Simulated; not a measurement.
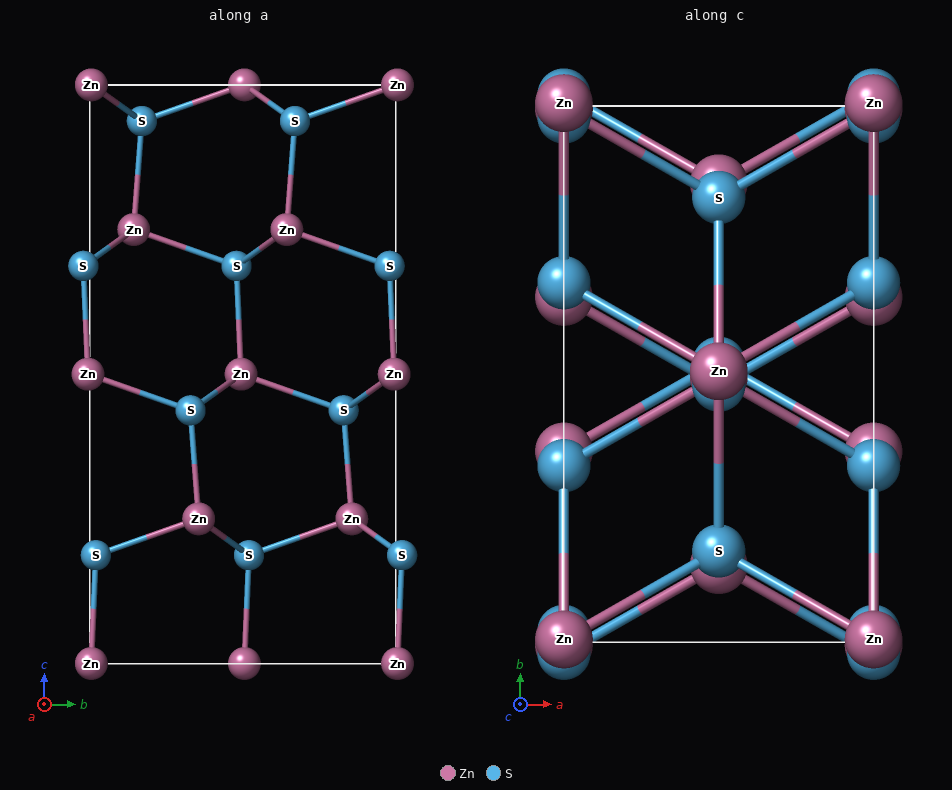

View along the a axis and along the c axis, drawn as a ball-and-stick model. Thin lines show the conventional unit cell, with boundary atoms drawn in all their periodic places.

ZnS, space group Cmc2_1 (No. 36), a = 3.81 Å, b = 6.60 Å, c = 12.47 Å, α = 90.00°, β = 90.00°, γ = 90.00°.

Method used: DFT r2SCAN, scalar-relativistic, plane waves, PAW. It ran with a kinetic-energy cutoff of 500 eV, k-points about 0.32 Å⁻¹ apart, Gaussian smearing of 0.05 eV, no spin polarisation.

### Classify it as metallic or gapped, with the value.

A semiconductor at this level, with a gap of 2.73 eV on the k-mesh (the true edges may lie between mesh points, so the gap can be somewhat smaller).

### State the hydrostatic pressure.

The computed pressure is -0.1 GPa, close to zero.

Provenance: a structure as deposited in the Crystallography Open Database. The cell was then strained or its atoms displaced on purpose. The program was used for an electronic-structure calculation on it.

A run of the r2SCAN single point behind this (8 atoms in its input) took 10 s of wall time on 2 threads of Intel Xeon 6975P-C (Granite Rapids), with a peak memory of 0.79 GiB. The host was shared, so the time is rough. The program was a development build.
